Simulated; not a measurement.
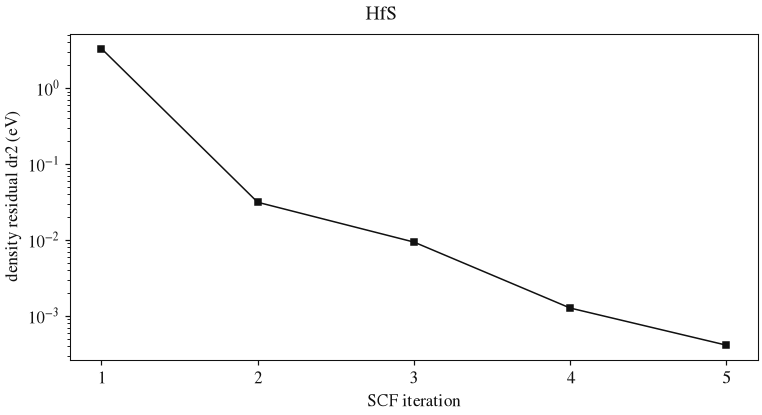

The plot shows the SCF iterations of a calculation: density residual dr2. The starting density is a sum of atomic densities corrected by a trained network.

Program: an electronic-structure code.

```
crystal:
  lattice:
    - [3.3985585983, 0.0, 0.0]
    - [-1.6992792991, 2.9432380824, 0.0]
    - [0.0, 0.0, 27.0791349422]
  atoms:
    - { symbol: S, position: [0.6666666667, 0.3333333333, 0.2769660115] }
    - { symbol: Hf, position: [0.0, 0.0, 0.3406900082] }
    - { symbol: S, position: [0.6666666667, 0.3333333333, 0.4044140049] }
    - { symbol: Hf, position: [0.0, 0.0, 0.4681380016] }
    - { symbol: S, position: [0.6666666667, 0.3333333333, 0.5318619984] }
    - { symbol: Hf, position: [0.0, 0.0, 0.5955859951] }
    - { symbol: S, position: [0.6666666667, 0.3333333333, 0.6593099918] }
    - { symbol: Hf, position: [0.0, 0.0, 0.7230339885] }
basis:
  ecutwfc: 420
kpoints:
  mp_grid: { grid: [12, 12, 1] }
hamiltonian:
  xc: pbe
scf:
  occupations: { method: gaussian, width: 0.1 }
  max_iter: 5
output:
  forces: true
  stress: true
  eigenvalues: true
efield:
  axis: 3
  dipole_correction: true
  ramp_width: 0.04
```

Command:
```bash
dft run input.yaml --threads 1 --pin off --max-ram 2560MiB --backend cpu --events-out ev --progress --plain --runs-dir out
```

Question: Did the calculation converge?

Answer: It did not converge: it stopped after 5 iterations. The residual is still falling at the last step (down to 4 × 10⁻⁴).

Cost: the PBE single point behind this (8 atoms in its input) lasted 39 s of wall time on one thread of Arm Neoverse V2, with a peak memory of 0.57 GiB. The host was shared, and the program was a development build.
